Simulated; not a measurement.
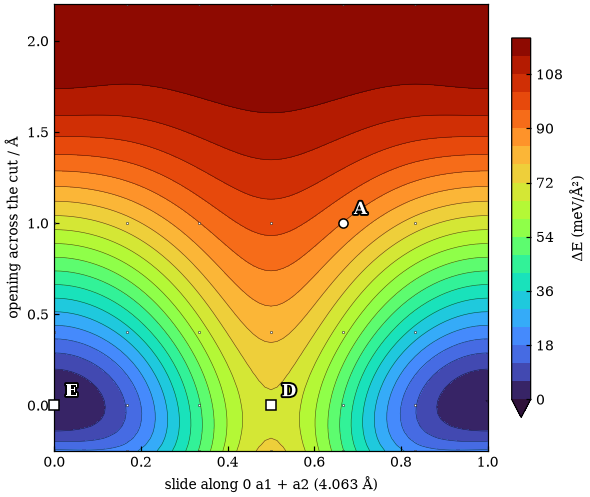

GaAs (F-43m, No. 216; 6 atoms in the cell). Rigid slide and opening across a plane, one cut a cell; the plane is (1 −1 1) of the conventional cell, and the faces at the cut hold As and Ga. Coordinates scanned: (1) slide along 0 a1 + a2 (4.063 Å); (2) opening across the cut. Nothing is relaxed (rigid halves). The scan uses a 6 × 5 grid; 20 points were computed and 10 follow by symmetry. Points are written as (first, second). Energies are in meV/Å², from the lowest grid point. The band gap closes in part of the range. Computed with DFT PBE, scalar-relativistic, plane waves, PAW. Settings: cutoff 420 eV, k-mesh 9×9×4 in the order of the run's cell vectors, gaussian smearing 0.03 eV, no spin polarisation.

Drawn: filled contours, dots at the grid points, lettered points. Between grid points the surface is interpolated.

> Is D the lowest point of the computed grid?

No. D lies 71 meV/Å² above the lowest grid point, which is at (0.000, 0.00 Å).

> What kind of point is each of A, D, E: minimum, saddle, maximum or slope?

A: on a slope; D: saddle point; E: minimum. (In these two coordinates alone; a stationary point may lie a little off the grid point.)

PAW datasets: the set soft_1.

Timing: the run behind this (6 atoms in its input) needed 34 min (wall time) on 2 threads of Arm Neoverse N1. The command was `dft run input.yaml --threads 2 --pin off --max-ram 4096MiB --backend cpu --events-out ev --progress --plain --runs-dir out`. The host was shared, and the program was a development build.
